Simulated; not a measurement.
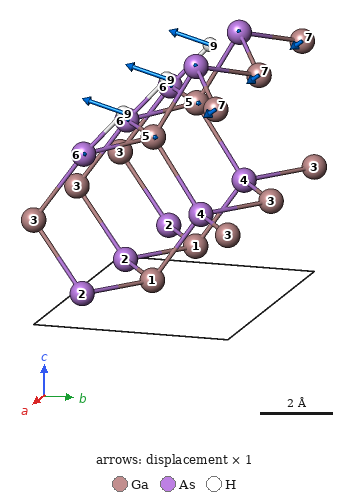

This is a constrained relaxation of a slab of composition Ga4As4H (cut from the F-43m phase). The starting structure is drawn; blue arrows show the displacements, at their true length.

The picture is a ball-and-stick view of the 2 × 1 repeat of the cell, outlined in the plane, without the vacuum, seen slightly off an axis.

Case: H put at a hollow As-As-Ga site. The slab is the (1 1 0) face of GaAs with H on it. 4 atoms are held fixed.

Computed with DFT PBEsol, scalar-relativistic, plane waves, PAW.

The input:
```yaml
crystal:
  lattice:
    - [4.0010046536, 0.0, 0.0]
    - [0.0, 5.6582750442, 0.0]
    - [0.0, 0.0, 25.0015069804]
  atoms:
    - { symbol: Ga, position: [0.5, 0.5, 0.3399795063] }
    - { symbol: As, position: [0.0, 0.25, 0.3399795063] }
    - { symbol: Ga, position: [0.0, 0.0, 0.4199947761] }
    - { symbol: As, position: [0.5, 0.75, 0.4199947761] }
    - { symbol: Ga, position: [0.5, 0.505245758, 0.5045739962] }
    - { symbol: As, position: [0.0, 0.2576006617, 0.5000867166] }
    - { symbol: Ga, position: [0.0, -0.0621055616, 0.5634242047] }
    - { symbol: As, position: [0.5, 0.7252137995, 0.5894063527] }
    - { symbol: H, position: [0.0, 0.4627740125, 0.5510086672], spin: 1.0 }
basis:
  ecutwfc: 420
kpoints:
  mp_grid: { grid: [7, 5, 1] }
hamiltonian:
  xc: pbesol
scf:
  occupations: { method: gaussian, width: 0.05 }
output:
  forces: true
  eigenvalues: true
  populations: true
  write_density: true
  write_potential: true
  elf: true
  volumetric_format: npy
magnetization:
  spin_polarized: true
relax:
  adjacent_minimum: "off"
  f_tol: 0.03
  max_steps: 70
  constraints: [{ sites: [0, 1, 2, 3] }]
efield:
  axis: 3
  dipole_correction: true
  ramp_width: 0.04
```

Launched with:
```bash
dft run input.yaml --threads 2 --pin off --max-ram 5120MiB --backend cpu --events-out ev --progress --plain --runs-dir out
```

Describe the change and its energy.

After 11 accepted moves (12 points after the start) the energy has fallen by 0.440 eV per cell of the calculation. Largest force component: 0.63 eV/Å at the start, 0.018 eV/Å at the end. 1 step only repeated the SCF at the same geometry. H9 moves most: 1.26 Å at 75° to the normal (+c side). Largest moves by element: H 1.26 Å, Ga 0.47 Å, As 0.11 Å. The lattice vectors keep their values. Near-neighbour distances that change, for instance: As6–Ga7 2.404 → 2.618 Å, As6–H9 1.723 → 1.583 Å, As4–Ga5 2.528 → 2.438 Å, Ga3–As6 2.477 → 2.556 Å. Among the angles between lasting bonds that change: Ga3–As6–H9 173.7° → 136.7°, Ga5–As6–H9 65.2° → 91.7°, Ga5–As8–Ga7 91.2° → 76.7°.

Limits of the set-up: the periodic images lie only 4.0 Å apart, so the values are limited by the cell's size.

Run time: the PBEsol relaxation behind this (9 atoms in its input) needed 10 min of wall time on 2 threads of Intel Xeon 6975P-C (Granite Rapids), with a peak memory of 1.6 GiB. The host was shared, and the program was a development build.
